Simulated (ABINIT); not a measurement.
**Run report: HgTe, geometry relaxation (part 1 of 2)**

The run: geometry relaxation of HgTe (F-43m, 2 atoms in the cell). Method and program: Kohn-Sham DFT of a periodic cell, LDA, PseudoDojo NC SR LDA v0.4.1 standard, no spin polarisation (ABINIT 10.8.3).

The structure derives from an entry of the Crystallography Open Database.

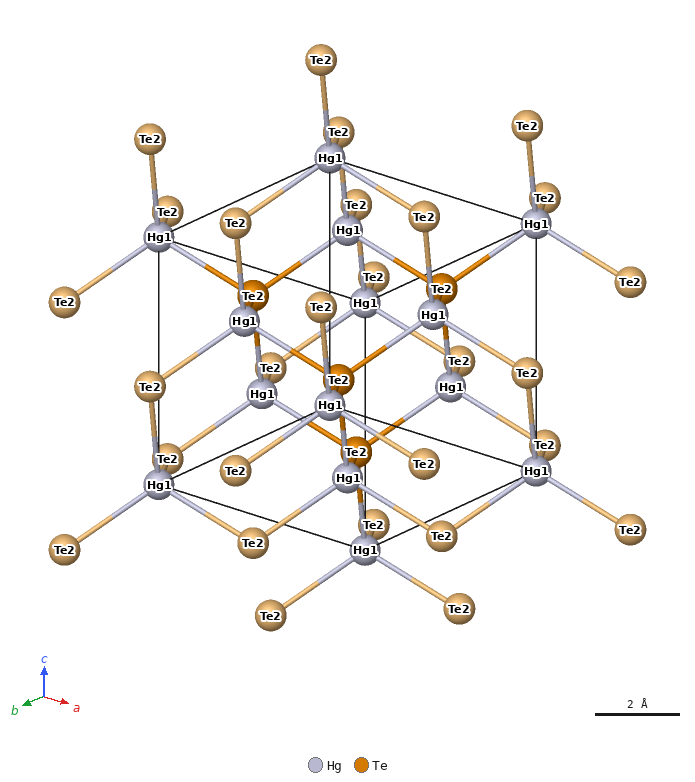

The structure as given in the input (ball-and-stick view of the cell 4 times as large as that of the calculation, set on its symmetry axes, seen at an oblique angle; neighbours outside the cell are drawn fainter; atoms are numbered from 1 in the order of the input).

Results in brief

| quantity | value |
| --- | --- |
| outcome | converged |
| space group (tolerance 0.01 Å) | F-43m (216) |
| electrons treated | 36 |
| free energy | −7384.0847 eV |
| Fermi energy | 4.710 eV |
| gap on the k-point mesh | none (metallic) |
| pressure | 0.00 GPa |
| final volume | 66.92 Å³ |
| largest force (length of the vector) at the end | under 0.001 eV/Å |
| final cell | a = 4.557 Å, b = 4.557 Å, c = 4.557 Å, α = 60.00°, β = 60.00°, γ = 60.00° |
| hardware | 4 threads of Intel Xeon (Granite Rapids), 128 GiB of memory available, shared host |

Notes

Spin–orbit coupling is left out, which matters for Hg.

Input
```
# Pseudopotentials
pp_dirpath "./"
pseudos "Hg.upf, Te.upf"

# Structure
acell 3*1.0 Angstrom
rprim
     0.0000000000     3.2145000000     3.2145000000
     3.2145000000     0.0000000000     3.2145000000
     3.2145000000     3.2145000000     0.0000000000
ntypat 2
znucl 80 52
natom 2
typat 1 2
chkprim 0
chksymtnons 0
tolsym 1.0e-6
xred
            0.0            0.0            0.0
            3/4            3/4            3/4

# Plane-wave basis
ecut 1088.455450 eV
ecutsm 0.5

# k points
kptopt 1
ngkpt 5 5 5
nshiftk 1
shiftk 0.0 0.0 0.0

# Exchange and correlation
ixc 7

# Bands and occupations
nband 22
occopt 3
tsmear 0.05 eV

# SCF cycle
nstep 80
tolvrs 1.0e-12

# Output
iomode 3
prteig 0
prtebands 0
prtwf 0
prtden 0

# Relaxation
ionmov 2
optcell 2
ntime 50
tolmxf 2.0e-5
dilatmx 1.08
```

Run as:
```bash
mpirun --bind-to none -np 4 abinit run.abi > log 2>&1
```

The program's output
```
.Version 10.8.3 of ABINIT
 Symmetries : space group F-4 3 m (#216); Bravais cF (face-center cubic)
================================================================================
 Values of the parameters that define the memory need of the present run
     intxc =       0    ionmov =       2      iscf =       7    lmnmax =       7
     lnmax =       7     mgfft =      54  mpssoang =       4    mqgrid =    3001
     natom =       2  nloc_mem =       1    nspden =       1   nspinor =       1
    nsppol =       1      nsym =      24    n1xccc =    2501    ntypat =       2
    occopt =       3   xclevel =       1
       mpw =        6850          nfft =      157464          nkpt =          10
================================================================================
================================================================================

--------------------------------------------------------------------------------
------------- Echo of variables that govern the present computation ------------
--------------------------------------------------------------------------------
 -outvars: echo values of preprocessed input variables --------
            acell      1.8897261259E+00  1.8897261259E+00  1.8897261259E+00 Bohr
              amu      2.00590000E+02  1.27600000E+02
          chkprim           0
      chksymtnons           0
          dilatmx      1.08000000E+00
             ecut      4.00000000E+01 Hartree
           ecutsm      5.00000000E-01 Hartree
           ionmov           2
              ixc           7
         kptrlatt        5    0    0      0    5    0      0    0    5
          kptrlen      4.29533756E+01
            natom           2
            nband          22
            ngfft          54      54      54
             nkpt          10
            nstep          80
             nsym          24
            ntime          50
           ntypat           2
           occopt           3
          optcell           2
           prtden           0
        prtebands           0
           prteig           0
            prtwf           0
            rprim      0.0000000000E+00  3.2145000000E+00  3.2145000000E+00
                       3.2145000000E+00  0.0000000000E+00  3.2145000000E+00
                       3.2145000000E+00  3.2145000000E+00  0.0000000000E+00
          spgroup         216
           tolmxf      2.00000000E-05
           tolsym      1.00000000E-06
           tolvrs      1.00000000E-12
           tsmear      1.83746611E-03 Hartree
            typat      1  2
           xangst      0.0000000000E+00  0.0000000000E+00  0.0000000000E+00
                       4.8217500000E+00  4.8217500000E+00  4.8217500000E+00
            xcart      0.0000000000E+00  0.0000000000E+00  0.0000000000E+00
                       9.1117869476E+00  9.1117869476E+00  9.1117869476E+00
             xred      0.0000000000E+00  0.0000000000E+00  0.0000000000E+00
                       7.5000000000E-01  7.5000000000E-01  7.5000000000E-01
            znucl       80.00000   52.00000

================================================================================

 chkinp: Checking input parameters for consistency.

================================================================================
== DATASET  1 ==================================================================

--- !DatasetInfo
iteration_state: {dtset: 1, }
dimensions: {natom: 2, nkpt: 10, mband: 22, nsppol: 1, nspinor: 1, nspden: 1, mpw: 6850, }
cutoff_energies: {ecut:  40.0, pawecutdg:  -1.0, }
electrons: {nelect:   3.60000000E+01, charge:   0.00000000E+00, occopt:   3.00000000E+00, tsmear:   1.83746611E-03, }
meta: {optdriver: 0, ionmov: 2, optcell: 2, iscf: 7, paral_kgb: 0, }
...

 Exchange-correlation functional for the present dataset will be:
  LDA: Perdew-Wang 92 LSD fit to Ceperley-Alder data - ixc=7
  J.P.Perdew and Y.Wang, PRB 45, 13244 (1992)

 Real(R)+Recip(G) space primitive vectors, cartesian coordinates (Bohr,Bohr^-1):
 R(1)=  0.0000000  6.0745246  6.0745246  G(1)= -0.0823110  0.0823110  0.0823110
 R(2)=  6.0745246  0.0000000  6.0745246  G(2)=  0.0823110 -0.0823110  0.0823110
 R(3)=  6.0745246  6.0745246  0.0000000  G(3)=  0.0823110  0.0823110 -0.0823110
 Unit cell volume ucvol=  4.4829809E+02 bohr^3
 Angles (23,13,12)=  6.00000000E+01  6.00000000E+01  6.00000000E+01 degrees

 getcut: wavevector=  0.0000  0.0000  0.0000  ngfft=  54  54  54
         ecut(hartree)=     46.656   => boxcut(ratio)=   2.04501

--- Pseudopotential description ------------------------------------------------
- pspini: atom type   1  psp file is ./Hg.upf
  80.00000  20.00000  180309                  znucl, zion, pspdat
12 -1012 3 -1 1232                            pspcod,pspxc,lmax,lloc,mmax
     nproj     2     2     2     1

- pspini: atom type   2  psp file is ./Te.upf
  52.00000  16.00000  180309                  znucl, zion, pspdat
12 -1012 2 -1 1278                            pspcod,pspxc,lmax,lloc,mmax
     nproj     2     2     2     0

   2.40211393E+03                                ecore*ucvol(ha*bohr**3)
--------------------------------------------------------------------------------

================================================================================

=== [ionmov= 2] Broyden-Fletcher-Goldfarb-Shanno method (forces)
================================================================================

--- Iteration: ( 1/50) Internal Cycle: (1/1)
--------------------------------------------------------------------------------

---SELF-CONSISTENT-FIELD CONVERGENCE--------------------------------------------

--- !BeginCycle
iteration_state: {dtset: 1, itime: 1, icycle: 1, }
solver: {iscf: 7, nstep: 80, nline: 4, wfoptalg: 0, }
tolerances: {tolvrs: 1.00E-12, }
...

     iter   Etot(hartree)      deltaE(h)  residm     vres2
 ETOT  1  -271.10660825155    -2.711E+02 1.524E-01 1.851E+02
 ETOT  2  -271.35603965313    -2.494E-01 1.105E-02 4.296E+01
 ETOT  3  -271.35999603938    -3.956E-03 1.330E-03 6.274E-01
 ETOT  4  -271.36008076187    -8.472E-05 3.516E-04 6.911E-02
 ETOT  5  -271.36008849920    -7.737E-06 1.070E-04 3.854E-03
 ETOT  6  -271.36008857057    -7.137E-08 4.056E-05 2.987E-04
 ETOT  7  -271.36008859166    -2.109E-08 2.625E-05 1.801E-05
 ETOT  8  -271.36008859395    -2.292E-09 9.695E-06 2.709E-07
 ETOT  9  -271.36008859397    -1.791E-11 6.371E-06 1.849E-08
 ETOT 10  -271.36008859397     9.663E-13 2.338E-06 5.594E-11
 ETOT 11  -271.36008859395     1.938E-11 1.552E-06 2.118E-12
 ETOT 12  -271.36008859396    -1.194E-11 5.671E-07 2.228E-14

 At SCF step   12       vres2   =  2.23E-14 < tolvrs=  1.00E-12 =>converged.

 Cartesian components of stress tensor (hartree/bohr^3)
  sigma(1 1)= -1.21663961E-05  sigma(3 2)=  0.00000000E+00
  sigma(2 2)= -1.21663961E-05  sigma(3 1)=  0.00000000E+00
  sigma(3 3)= -1.21663961E-05  sigma(2 1)=  0.00000000E+00

--- !ResultsGS
iteration_state: {dtset: 1, itime: 1, icycle: 1, }
comment   : Summary of ground state results
lattice_vectors:
- [  0.0000000,   6.0745246,   6.0745246, ]
- [  6.0745246,   0.0000000,   6.0745246, ]
- [  6.0745246,   6.0745246,   0.0000000, ]
lattice_lengths: [   8.59068,    8.59068,    8.59068, ]
lattice_angles: [ 60.000,  60.000,  60.000, ] # degrees, (23, 13, 12)
lattice_volume:   4.4829809E+02
convergence: {deltae: -1.194E-11, res2:  2.228E-14, residm:  5.671E-07, diffor: null, }
etotal    :  -2.71360089E+02
entropy   :   0.00000000E+00
fermie    :   1.76500795E-01
cartesian_stress_tensor: # hartree/bohr^3
- [ -1.21663961E-05,   0.00000000E+00,   0.00000000E+00, ]
- [  0.00000000E+00,  -1.21663961E-05,   0.00000000E+00, ]
- [  0.00000000E+00,   0.00000000E+00,  -1.21663961E-05, ]
pressure_GPa:   3.5795E-01
xred      :
- [  0.0000E+00,   0.0000E+00,   0.0000E+00, Hg]
- [  7.5000E-01,   7.5000E-01,   7.5000E-01, Te]
cartesian_forces: # hartree/bohr
- [  3.46303490E-31,   3.46303490E-31,  -1.03891047E-30, ]
- [ -3.46303490E-31,  -3.46303490E-31,   1.03891047E-30, ]
force_length_stats: {min:   1.14855874E-30, max:   1.14855874E-30, mean:   1.14855874E-30, }
...

 Integrated electronic density in atomic spheres:
 ------------------------------------------------
 Atom  Sphere_radius  Integrated_density
    1        2.00000         16.52375989
    2        2.00000         11.95198237

---OUTPUT-----------------------------------------------------------------------

 Cartesian coordinates (xcart) [bohr]
  0.00000000000000E+00  0.00000000000000E+00  0.00000000000000E+00
  9.11178694759585E+00  9.11178694759585E+00  9.11178694759585E+00
 Reduced coordinates (xred)
  0.00000000000000E+00  0.00000000000000E+00  0.00000000000000E+00
  7.50000000000000E-01  7.50000000000000E-01  7.50000000000000E-01
 Cartesian forces (fcart) [Ha/bohr]; max,rms= 1.03891E-30 6.63121E-31 (free atoms)
  3.46303490087267E-31  3.46303490087267E-31 -1.03891047026180E-30
 -3.46303490087267E-31 -3.46303490087267E-31  1.03891047026180E-30
 Gradient of E wrt nuclear positions in reduced coordinates (gred)
  4.20725816117873E-30  4.20725816117873E-30 -4.20725816117873E-30
 -4.20725816117873E-30 -4.20725816117873E-30  4.20725816117873E-30
 Scale of Primitive Cell (acell) [bohr]
  1.88972612590778E+00  1.88972612590778E+00  1.88972612590778E+00
 Real space primitive translations (rprimd) [bohr]
  0.00000000000000E+00  6.07452463173057E+00  6.07452463173057E+00
  6.07452463173057E+00  0.00000000000000E+00  6.07452463173057E+00
  6.07452463173057E+00  6.07452463173057E+00  0.00000000000000E+00
 Unitary Cell Volume (ucvol) [Bohr^3]=  4.48298089408042E+02
 Angles (23,13,12)= [degrees]
  6.00000000000000E+01  6.00000000000000E+01  6.00000000000000E+01
 Lengths [Bohr]
  8.59067511916280E+00  8.59067511916280E+00  8.59067511916280E+00
 Stress tensor in cartesian coordinates (strten) [Ha/bohr^3]
 -1.21663961035780E-05  0.00000000000000E+00  0.00000000000000E+00
  0.00000000000000E+00 -1.21663961035780E-05  0.00000000000000E+00
  0.00000000000000E+00  0.00000000000000E+00 -1.21663961035797E-05
 Total energy (etotal) [Ha]= -2.71360088593963E+02

--- Iteration: ( 2/50) Internal Cycle: (1/1)
--------------------------------------------------------------------------------

---SELF-CONSISTENT-FIELD CONVERGENCE--------------------------------------------

--- !BeginCycle
iteration_state: {dtset: 1, itime: 2, icycle: 1, }
solver: {iscf: 7, nstep: 80, nline: 4, wfoptalg: 0, }
tolerances: {tolvrs: 1.00E-12, }
...
```
